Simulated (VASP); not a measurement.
# A series of single points on Ta₂N

System: Ta₂N (P-3m1, 3 atoms in the cell).
Method: Kohn-Sham DFT of a periodic cell, PBEsol, VASP PAW PBE potentials, recommended, no spin polarisation (VASP 6.6.1).

The 7 runs differ only in the geometry, by an even scaling of the cell at fixed fractional positions. The structure derives from a Materials Project entry.

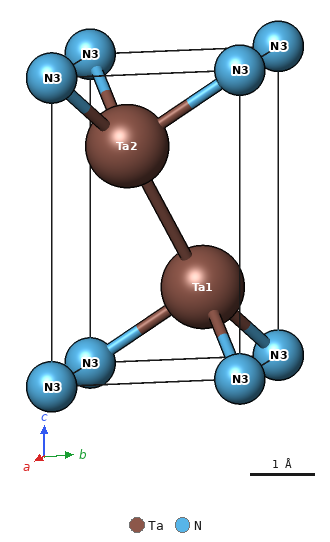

Figure 1. The structure of run 4 (ball-and-stick view of the cell of the calculation, seen slightly off an axis; atoms are numbered from 1 in the order of the input).

## INCAR of run 4
```
SYSTEM = Ta2N
PREC     = Accurate       ! precision mode
ENCUT    = 520            ! plane-wave cutoff, eV
EDIFF    = 1E-7           ! SCF threshold, eV
ISMEAR   = -1             ! smearing method
SIGMA    = 0.05           ! smearing width, eV
LREAL    = .False.        ! projectors in reciprocal space
LASPH    = .True.         ! aspherical terms in the spheres
NELM     = 80             ! most SCF steps
ALGO     = Normal         ! electronic algorithm
ISIF     = 2              ! what is computed and relaxed
LWAVE    = .False.        ! write WAVECAR
LCHARG   = .False.        ! write CHGCAR
GGA      = PS             ! functional
NBANDS   = 20             ! bands
```

## KPOINTS of run 4
```
regular mesh
0
Gamma
  10 10 6
  0 0 0
```

## POSCAR of run 4
```
Ta2N
1.0
    3.1128615060      0.0000000000      0.0000000000
   -1.5564307530      2.6958171426      0.0000000000
    0.0000000000      0.0000000000      4.8698410000
Ta N
2 1
Direct
    0.3333333333      0.6666666667      0.2547110000
    0.6666666667      0.3333333333      0.7452890000
    0.0000000000      0.0000000000      0.0000000000
```

Command:
```bash
cat potpaw_PBE.64/Ta_pv/POTCAR potpaw_PBE.64/N/POTCAR > POTCAR
mpirun -np 1 vasp_std > vasp.out
```

Lattice vectors (Å) and fractional positions of run 4:
```
   3.112862    0.000000    0.000000
  -1.556431    2.695817    0.000000
   0.000000    0.000000    4.869841
Ta  0.333333  0.666667  0.254711
Ta  0.666667  0.333333  0.745289
N   0.000000  0.000000  0.000000
```

Run 2 differs from it as follows:
```diff
-    3.1128615060      0.0000000000      0.0000000000
-   -1.5564307530      2.6958171426      0.0000000000
-    0.0000000000      0.0000000000      4.8698410000
+    3.0707906527      0.0000000000      0.0000000000
+   -1.5353953264      2.6593827149      0.0000000000
+    0.0000000000      0.0000000000      4.8040242697
```

## Results, with one run withheld

| run | volume per atom (Å³) | free energy per atom, from the lowest run given (meV) | pressure (GPa) |
| --- | --- | --- | --- |
| 1 | 12.805 | 11.65 | 10.20 |
| 2 | 13.077 | ? | ? |
| 3 | 13.350 | 0.00 | −3.05 |
| 4 | 13.622 | 9.88 | −8.65 |
| 5 | 13.895 | 28.79 | −13.67 |
| 6 | 14.167 | 55.77 | −18.16 |
| 7 | 14.439 | 89.99 | −22.18 |

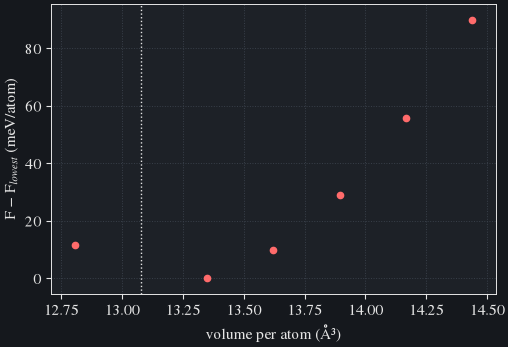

Figure 2. Free energy per atom of the runs given; the dotted line marks run 2.

Fit the runs given and predict run 2.

A cubic polynomial in V^(−2/3) (the Birch–Murnaghan form), fitted to the 6 runs given, misses them by at most 0.02 meV per atom. With x = V^(−2/3) − 0.17470 Å⁻², it reads F = 14.074 − 7303.7 x + 8.6901e+05 x² + 7.0971e+05 x³ (meV per atom). At run 2 it gives 0.22 meV per atom, and the run itself gives 0.20. The slope of the fit gives a pressure −dF/dV of 3.31 GPa there, and the run prints 3.21 GPa. The two needn't agree exactly: the fit is approximate, and the printed stress carries an error of its own. The fit has its minimum at 13.218 Å³ per atom, where V d²F/dV² gives 303 GPa. Cell shape and fractional positions are held, so this is the stiffness under even scaling; the relaxed bulk modulus wasn't computed.

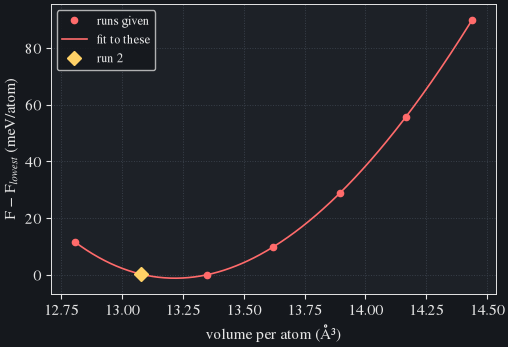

Figure 3. The fit and the withheld run.

## OSZICAR and lines of OUTCAR (run 2)
```
N       E                     dE             d eps       ncg     rms          rms(c)
DAV:   1     0.211672079446E+03    0.21167E+03   -0.15053E+04  2880   0.139E+03
DAV:   2    -0.299106758539E+02   -0.24158E+03   -0.23533E+03  3296   0.399E+02
DAV:   3    -0.394073397575E+02   -0.94967E+01   -0.92713E+01  3492   0.714E+01
DAV:   4    -0.395552549518E+02   -0.14792E+00   -0.14651E+00  3568   0.823E+00
DAV:   5    -0.395569809206E+02   -0.17260E-02   -0.17251E-02  3544   0.697E-01    0.288E+01
DAV:   6    -0.368592080021E+02    0.26978E+01   -0.13954E+01  3776   0.240E+01    0.137E+01
DAV:   7    -0.365538391198E+02    0.30537E+00   -0.16199E+00  3220   0.823E+00    0.708E+00
DAV:   8    -0.364933769869E+02    0.60462E-01   -0.25650E-01  3360   0.393E+00    0.394E-01
DAV:   9    -0.364895240360E+02    0.38530E-02   -0.26295E-02  3468   0.104E+00    0.241E-01
DAV:  10    -0.364890991197E+02    0.42492E-03   -0.42734E-03  3632   0.524E-01    0.721E-02
DAV:  11    -0.364889990122E+02    0.10011E-03   -0.97694E-04  3340   0.186E-01    0.314E-02
DAV:  12    -0.364889833742E+02    0.15638E-04   -0.82985E-05  3316   0.641E-02    0.719E-03
DAV:  13    -0.364889834726E+02   -0.98404E-07   -0.10691E-05  3496   0.189E-02    0.387E-03
DAV:  14    -0.364889831020E+02    0.37057E-06   -0.16767E-06  3384   0.889E-03    0.150E-03
DAV:  15    -0.364889831183E+02   -0.16310E-07   -0.13488E-07  2016   0.288E-03
   1 F= -.36488983E+02 E0= -.36482403E+02  d E =-.131593E-01
[... from OUTCAR:]
  free energy    TOTEN  =       -36.48898312 eV
  energy without entropy =      -36.47582385  energy(sigma->0) =      -36.48240348
 E-fermi :   7.6743     XC(G=0): -13.1917     alpha+bet :-14.4260
  free  energy   TOTEN  =       -36.4889831183 eV
  energy  without entropy=      -36.4758238454  energy(sigma->0) =      -36.48240348
```

Notes: Spin–orbit coupling is left out, which matters for Ta. The cell holds an odd number of electrons but the run has no spin polarisation.

Wall times with 3 atoms in the input: PBEsol equation of state (6 runs), 19 to 24 s each; PBEsol single point, 22 s. They ran on one MPI rank of Intel Xeon 6975P-C (Granite Rapids). The times give a sense of scale, and aren't a controlled comparison. The hosts were shared with other jobs, which can slow a run.
